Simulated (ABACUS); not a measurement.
# Na: geometry relaxation (part 2 of 2)

The same run, continued: Na (1 atom in the cell); Kohn-Sham DFT of a periodic cell, SCAN, SG15 ONCV 1.2 PBE, no spin polarisation (ABACUS 3.10.1); cutoff 1360.57 eV, 7×7×7 k-mesh, fermi-dirac of 0.05 eV. The structure derives from an entry of the Crystallography Open Database.

Geometry of the input (Å; fractional positions):
```
-2.1410  2.1410  2.1410
2.1410  -2.1410  2.1410
2.1410  2.1410  -2.1410
Na 0.0000  0.0000  0.0000
```

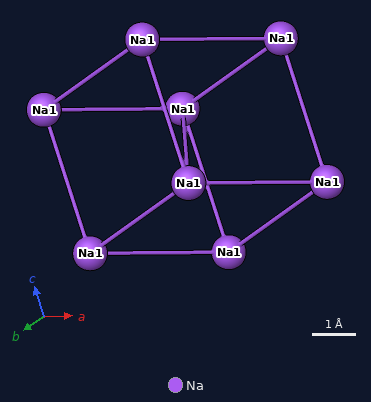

Fig. 1: The geometry at step 1 of the log (ball-and-stick view of the cell of the calculation, seen at an oblique angle; atoms are numbered from 1 in the order of the input).

## Log, continued
```
 SETUP SEARCHING RADIUS FOR PROGRAM TO SEARCH ADJACENT ATOMS
                  longest orb rcut (Bohr) = 9
   longest nonlocal projector rcut (Bohr) = 2.34
                     search radius (Bohr) = 22.7
              searching radius is (Bohr)) = 22.7
         searching radius unit is (Bohr)) = 1.89
                         PeriodicBoundary = 1
                        Radius(unit:lat0) = 12
                                   glayer = [ 6, 6, 6 ]
                             glayer_minus = [ 5, 5, 5 ]

Find the coordinate range of the input atom(unit:lat0).
                                  min_tau = [ -31.4, -31.4, -31.4 ]
                                  max_tau = [ 31.4, 31.4, 31.4 ]
                                BoxNumber = [ 11, 11, 11 ]

 SETUP EXTENDED REAL SPACE GRID FOR GRID INTEGRATION
                          real space grid = [ 45, 45, 45 ]
                 big cell numbers in grid = [ 15, 15, 15 ]
             meshcell numbers in big cell = [ 3, 3, 3 ]
                        extended fft grid = [ 25, 25, 25 ]
                dimension of extened grid = [ 66, 66, 66 ]
                            UnitCellTotal = 125
              Atom number in sub-FFT-grid = 1
    Local orbitals number in sub-FFT-grid = 14
                                ParaV.nnr = 7301
                                 init_chg = atomic

 LCAO ALGORITHM --------------- ION=   1  ELEC=   1--------------------------------

 Density error is 0.0367509279213
----------------------------------------------------------
     Energy           Rydberg                 eV
----------------------------------------------------------
 E_KohnSham     -85.2796359237       -1160.2889719281
 E_Harris       -86.5220399601       -1177.1927460407
 E_Fermi        0.1550302861         2.1092952538
----------------------------------------------------------

 LCAO ALGORITHM --------------- ION=   1  ELEC=   2--------------------------------

 Density error is 0.0175317755568
----------------------------------------------------------
     Energy           Rydberg                 eV
----------------------------------------------------------
 E_KohnSham     -85.2854802380       -1160.3684879037
 E_Harris       -85.3240610203       -1160.8934063752
 E_Fermi        0.1523838192         2.0732882245
----------------------------------------------------------

 LCAO ALGORITHM --------------- ION=   1  ELEC=   3--------------------------------

 Density error is 0.0101063001853
----------------------------------------------------------
     Energy           Rydberg                 eV
----------------------------------------------------------
 E_KohnSham     -85.2820696403       -1160.3220843412
 E_Harris       -85.3015420887       -1160.5870205929
 E_Fermi        0.1538843267         2.0937036763
----------------------------------------------------------

 LCAO ALGORITHM --------------- ION=   1  ELEC=   4--------------------------------

 Density error is 0.000456782221521
----------------------------------------------------------
     Energy           Rydberg                 eV
----------------------------------------------------------
 E_KohnSham     -85.2821885748       -1160.3237025272
 E_Harris       -85.2733785328       -1160.2038357566
 E_Fermi        0.1467898184         1.9971779389
----------------------------------------------------------

 LCAO ALGORITHM --------------- ION=   1  ELEC=   5--------------------------------

 Density error is 5.69692121562e-05
----------------------------------------------------------
     Energy           Rydberg                 eV
----------------------------------------------------------
 E_KohnSham     -85.2821919472       -1160.3237484118
 E_Harris       -85.2826463603       -1160.3299310196
 E_Fermi        0.1475519861         2.0075477619
----------------------------------------------------------

 LCAO ALGORITHM --------------- ION=   1  ELEC=   6--------------------------------

 Density error is 2.96102389139e-05
----------------------------------------------------------
     Energy           Rydberg                 eV
----------------------------------------------------------
 E_KohnSham     -85.2821920706       -1160.3237500908
 E_Harris       -85.2828117948       -1160.3321818703
 E_Fermi        0.1476463982         2.0088323053
----------------------------------------------------------

 LCAO ALGORITHM --------------- ION=   1  ELEC=   7--------------------------------

 Density error is 6.61180272439e-06
----------------------------------------------------------
     Energy           Rydberg                 eV
----------------------------------------------------------
 E_KohnSham     -85.2821920585       -1160.3237499266
 E_Harris       -85.2823074816       -1160.3253203374
 E_Fermi        0.1476417538         2.0087691146
----------------------------------------------------------

 LCAO ALGORITHM --------------- ION=   1  ELEC=   8--------------------------------

 Density error is 6.77492178253e-07
----------------------------------------------------------
     Energy           Rydberg                 eV
----------------------------------------------------------
 E_KohnSham     -85.2821920578       -1160.3237499158
 E_Harris       -85.2821850232       -1160.3236542057
 E_Fermi        0.1476428772         2.0087843985
----------------------------------------------------------

 LCAO ALGORITHM --------------- ION=   1  ELEC=   9--------------------------------

 Density error is 7.42259296016e-08
----------------------------------------------------------
     Energy           Rydberg                 eV
----------------------------------------------------------
 E_KohnSham     -85.2821920579       -1160.3237499176
 E_KS(sigma->0) -85.2820196770       -1160.3214045547
 E_Harris       -85.2821946396       -1160.3237850435
 E_band         -18.4438585543       -250.9415694441
 E_one_elec     -69.6407817331       -947.5114447442
 E_Hartree      34.2181532955        465.5618598563
 E_xc           -12.6357070914       -171.9176147018
 E_Ewald        -37.2235117671       -506.4518596021
 E_entropy(-TS) -0.0003447619        -0.0046907258
 E_descf        0.0000000000         0.0000000000
 E_exx          0.0000000000         0.0000000000
 E_Fermi        0.1476432336         2.0087892480
----------------------------------------------------------

 charge density convergence is achieved
 final etot is -1160.3237499 eV
 EFERMI = 2.008789248 eV

 STATE ENERGY(eV) AND OCCUPATIONS    NSPIN == 1
 1/20 kpoint (Cartesian) = 0.0000 0.0000 0.0000 (1055 pws)
       1       -53.7838     0.00583090
       2       -23.9988     0.00583090
       3       -23.9988     0.00583090
       4       -23.9988     0.00583090
       5       -1.38777     0.00583090
       6        17.1498        0.00000
       7        17.1498        0.00000
       8        17.1498        0.00000
       9        24.7855        0.00000

 2/20 kpoint (Cartesian) = 0.034090 -0.034090 0.0000 (1040 pws)
       1       -53.7834      0.0699708
       2       -24.0057      0.0699708
       3       -24.0011      0.0699708
       4       -23.9988      0.0699708
       5       -1.01103      0.0699708
       6        14.0747        0.00000
       7        15.3054        0.00000
       8        16.5429        0.00000
       9        24.0939        0.00000

 3/20 kpoint (Cartesian) = 0.068179 -0.068179 0.0000 (1057 pws)
       1       -53.7826      0.0699708
       2       -24.0208      0.0699708
       3       -24.0062      0.0699708
       4       -23.9987      0.0699708
       5       0.103623      0.0699708
       6        8.91248    7.59014e-62
       7        13.1725        0.00000
       8        15.3049        0.00000
       9        19.0520        0.00000

 4/20 kpoint (Cartesian) = 0.10227 -0.10227 0.0000 (1053 pws)
       1       -53.7819      0.0699708
       2       -24.0329      0.0699708
       3       -24.0104      0.0699708
       4       -23.9986      0.0699708
       5        1.92544      0.0588568
       6        4.68831    3.72307e-25
       7        12.1723        0.00000
       8        14.4200        0.00000
       9        15.4009        0.00000

 5/20 kpoint (Cartesian) = 0.034090 0.034090 -0.068179 (1051 pws)
       1       -53.7828       0.139942
       2       -24.0161       0.139942
       3       -24.0037       0.139942
       4       -24.0003       0.139942
       5      -0.265521       0.139942
       6        11.5423    2.18349e-84
       7        12.1685        0.00000
       8        14.8475        0.00000
       9        22.4103        0.00000

 6/20 kpoint (Cartesian) = 0.034090 0.068179 -0.10227 (1053 pws)
       1       -53.7820       0.279883
       2       -24.0276       0.279883
       3       -24.0099       0.279883
       4       -24.0008       0.279883
       5        1.19952       0.279883
       6        6.98680    1.61642e-44
       7        10.3166    1.93468e-73
       8        13.4135        0.00000
       9        18.5765        0.00000

[... levels at 14 further k points ...]

 correction force for each atom along direction 1 is -2.34001e-13
 correction force for each atom along direction 2 is -1.25434e-13
 correction force for each atom along direction 3 is 5.15081e-14
------------------------------------------------------------------------------------------
 TOTAL-FORCE (eV/Angstrom)
------------------------------------------------------------------------------------------
                       Na1         0.0000000000         0.0000000000         0.0000000000
------------------------------------------------------------------------------------------

----------------------------------------------------------------
 TOTAL-STRESS (KBAR)
----------------------------------------------------------------
         0.2022050341        -0.0000000000        -0.0000000000
         0.0000000000         0.2022050341         0.0000000000
        -0.0000000000         0.0000000000         0.2022050341
----------------------------------------------------------------
 TOTAL-PRESSURE: 0.202205 KBAR

 --------------------------------------------
 !FINAL_ETOT_IS -1160.3237499176279925 eV
 --------------------------------------------
```

## File opt.log
```
                Step[ FC]          Energy          fmax
BFGSLineSearch:    0[  0]    -1160.319962       0.1154
BFGSLineSearch:    1[  2]    -1160.323738       0.0114
BFGSLineSearch:    2[  4]    -1160.323750       0.0046
```

## Standard output
```
ABACUS v3.10.1

               Atomic-orbital Based Ab-initio Computation at UStc

 dft_functional readin is: scan
 dft_functional in pseudopot file is: PBE
 Please make sure this is what you need

%%%%%%%%%%%%%%%%%%%%%%%%%%%%%%%%%%%%%%%%%%%%%%%%%%%%%%%%%%%%%%%%%%%%%%%%%%%%%%%%%%%%%%%%%%%%%%%%%%%%%%%%%
 Warning: the number of valence electrons in pseudopotential > 1 for Na: [Ne] 3s1
 Pseudopotentials with additional electrons can yield (more) accurate outcomes, but may be less efficient.
 If you're confident that your chosen pseudopotential is appropriate, you can safely ignore this warning.
%%%%%%%%%%%%%%%%%%%%%%%%%%%%%%%%%%%%%%%%%%%%%%%%%%%%%%%%%%%%%%%%%%%%%%%%%%%%%%%%%%%%%%%%%%%%%%%%%%%%%%%%%

 UNIFORM GRID DIM        : 45 * 45 * 45
 UNIFORM GRID DIM(BIG)   : 15 * 15 * 15
 ---------------------------------------------------------
 Self-consistent calculations for electrons
 ---------------------------------------------------------
 SPIN    KPOINTS         PROCESSORS  THREADS     NBASE
 1       20              4           4           14
 ---------------------------------------------------------
 Use Systematically Improvable Atomic bases
 ---------------------------------------------------------
 ELEMENT ORBITALS        NBASE       NATOM       XC
 Na      3s2p1d-9au      14          1
 ---------------------------------------------------------
 Initial plane wave basis and FFT box
 ---------------------------------------------------------
 -------------------------------------------
 SELF-CONSISTENT :
 -------------------------------------------
 START CHARGE      : atomic
 ITER       ETOT/eV          EDIFF/eV         DRHO         DKIN
 GE1     -1.16028878e+03   0.00000000e+00   3.6735e-02   7.7169e-01
 GE2     -1.16036872e+03  -7.99367902e-02   1.7533e-02   3.2727e-01
 GE3     -1.16032205e+03   4.66672056e-02   1.0109e-02   3.4189e-02
 GE4     -1.16032370e+03  -1.64509084e-03   4.5957e-04   4.1727e-03
 GE5     -1.16032375e+03  -4.70063310e-05   5.7668e-05   9.1379e-05
 GE6     -1.16032375e+03  -1.64569316e-06   3.0774e-05   7.2016e-05
 GE7     -1.16032375e+03   1.62269551e-07   6.9770e-06   8.5023e-06
 GE8     -1.16032375e+03   1.16830890e-08   6.6420e-07   5.7203e-06
 GE9     -1.16032375e+03  -1.36639454e-09   7.4860e-08   5.8101e-06
----------------------------------------------------------------
 TOTAL-STRESS (KBAR)
----------------------------------------------------------------
        -0.0939873880        -0.0000000000        -0.0000000000
        -0.0000000000        -0.0939873880         0.0000000000
         0.0000000000        -0.0000000000        -0.0939873880
----------------------------------------------------------------
 TOTAL-PRESSURE: -0.093987 KBAR
```

## File mulliken.txt
```
 0
CALCULATE THE MULLIkEN ANALYSIS FOR EACH ATOM
 Total charge:	9
Decomposed Mulliken populations
0                             Zeta of Na              Spin 1
s                                      0              1.9989
s                                      1              0.8462
s                                      2              0.0168
SUM OVER M+Zeta                                       2.8619

pz                                     0              1.9989
px                                     0              1.9989
py                                     0              1.9994
SUM OVER M                                            5.9971
pz                                     1              0.0577
px                                     1              0.0438
py                                     1              0.0355
SUM OVER M                                            0.1370
SUM OVER M+Zeta                                       6.1341

dz^2                                   0              0.0010
dxz                                    0              0.0006
dyz                                    0              0.0010
dx^2-y^2                               0              0.0006
dxy                                    0              0.0008
SUM OVER M                                            0.0040
SUM OVER M+Zeta                                       0.0040

SUM OVER M+Zeta+L                                     9.0000

Total Charge on atom:                 Na              9.0000
```

## Trajectory as extended XYZ (Å, eV, eV/Å), 3 frames, from step=0 to step=2
```
1
Lattice="-2.1410 2.1410 2.1410 2.1410 -2.1410 2.1410 2.1410 2.1410 -2.1410" Properties=species:S:1:pos:R:3:forces:R:3 step=0 energy=-1160.31996 pressure_GPa=-0.47
Na    0.0000    0.0000    0.0000    0.0000   0.0000   0.0000
1
Lattice="-2.0932 2.0932 2.0932 2.0932 -2.0932 2.0932 2.0932 2.0932 -2.0932" Properties=species:S:1:pos:R:3:forces:R:3 step=1 energy=-1160.32374 pressure_GPa=0.05
Na    0.0000    0.0000    0.0000    0.0000   0.0000   0.0000
1
Lattice="-2.0953 2.0953 2.0953 2.0953 -2.0953 2.0953 2.0953 2.0953 -2.0953" Properties=species:S:1:pos:R:3:forces:R:3 step=2 energy=-1160.32375 pressure_GPa=0.02
Na    0.0000    0.0000    0.0000    0.0000   0.0000   0.0000
```

## Results in brief

```csv
quantity,value
outcome,converged
space group (tolerance 0.01 Å),Im-3m (229)
electrons treated,9
free energy,−1160.3237 eV
Fermi energy,2.009 eV
gap on the k-point mesh,none (metallic)
pressure,0.02 GPa
final volume,36.80 Å³
largest force (length of the vector) at the end,under 0.001 eV/Å
final cell,"a = 3.629 Å, b = 3.629 Å, c = 3.629 Å, α = 109.47°, β = 109.47°, γ = 109.47°"
hardware,"4 threads of Intel Xeon @ 2.50GHz (Skylake/Cascade Lake), 16 GiB of memory available, shared host"
```

## Notes

Points of doubt noted for this run: home made orbitals.
